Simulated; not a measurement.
System: TlCl.

Space group Fm-3m. The cell comes from a database of computed structures, not from a measurement.

```xyz
8
Lattice="6.4391 0.0000 0.0000 0.0000 6.4391 0.0000 0.0000 0.0000 6.4391" Properties=species:S:1:pos:R:3 pbc="T T T"
Tl    0.0000    0.0000    0.0000
Tl    3.2196    3.2196    0.0000
Tl    3.2196    0.0000    3.2196
Tl    0.0000    3.2196    3.2196
Cl    3.2196    0.0000    0.0000
Cl    0.0000    3.2196    0.0000
Cl    0.0000    0.0000    3.2196
Cl    3.2196    3.2196    3.2196
```

Theory: DFT PBE, scalar-relativistic, plane waves, PAW.

> What will a map of ρ − Σ ρ(atoms) show?

Over the whole cell, outside the masked cores, the largest gain, 0.04 e/Å³, lies 0.9 Å from a chlorine nucleus, and the largest loss, 0.016 e/Å³, lies 1.4 Å from a thallium nucleus.
- The rearranged charge, half the integral of |Δρ|, is about 0.18 e an atom.
- Bader charges: Tl +0.71 and Cl −0.71 e.

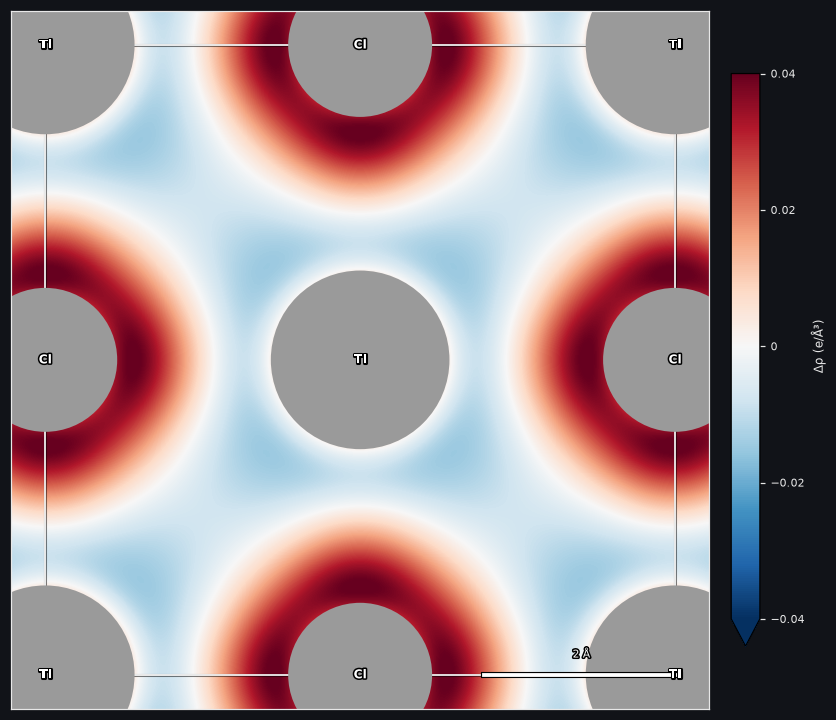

Computed deformation density: a map on the (010) plane of the conventional cell, with grey discs over the atomic cores.

Cores are masked to 0.9 Å (Tl) and 0.7 Å (Cl).

In a PAW calculation such maps are meaningful between the atoms, not at the nuclei.

Timing: the run behind this (2 atoms in its input) took 8.4 s of wall time on one thread of Arm Neoverse V1, with a peak memory of 0.32 GiB. The command was `dft run input.yaml --threads 1 --pin off --max-ram 3072MiB --backend cpu --events-out ev --progress --plain --runs-dir out`. The host was shared, and the program was a development build.
